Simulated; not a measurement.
Read the following structure.

```
CELL_PARAMETERS angstrom
4.32242 0.00000 0.00000
-2.16121 3.74332 0.00000
0.00000 0.00000 7.04149
ATOMIC_POSITIONS crystal
La 0.00000 0.00000 0.00000
Al 0.33333 0.66667 0.63820
Al 0.66667 0.33333 0.36180
Ge 0.36110 0.66667 0.27007
Ge 0.66667 0.33333 0.72993
```

**Summarise the structure in words.**

The stoichiometry is LaAl2Ge2. The atoms as placed leave only P1. It is a distorted form of a primitive hexagonal structure, space group P-3m1 (No. 164) within 0.25 Å: CaAl₂Si₂ type. The cell comprises 1 formula unit: 1 La, 2 Al, 2 Ge. Each La has six Ge in an octahedral arrangement at 3.06 to 3.22 Å. The coordination shell of Al holds four Ge in a distorted tetrahedral arrangement at 2.48 to 2.68 Å. Each Ge atom is coordinated by four Al and three La (2.48 to 2.68 Å to Al, 3.06 to 3.22 Å to La). The bonds build a three-dimensional framework.

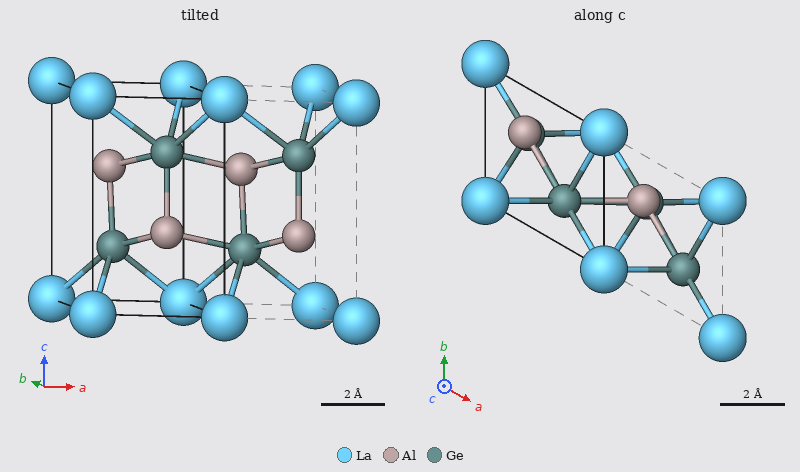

View slightly off an axis and along the c axis, drawn as a ball-and-stick model. A block of 2×1×1 cells is shown, with one unit cell in solid outline.

Its origin is a structure as deposited in the Crystallography Open Database. The cell was then strained or its atoms displaced on purpose. The program was used for an electronic-structure calculation on it.

At this level of theory the cell isn't at rest (force components up to 0.9 eV/Å), so its distances can differ from those at equilibrium, the more so the softer the solid.

Cost: a run of the PBE single point behind this (5 atoms in its input) needed 42 s of wall time on 4 threads of Intel Xeon at 2.5 GHz (Skylake/Cascade Lake), with a peak memory of 0.67 GiB. Command: `dft run input.yaml --threads 4 --pin off --max-ram 8192MiB --backend cpu --events-out ev --progress --plain --runs-dir out`. The host was shared, and the program was a development build.
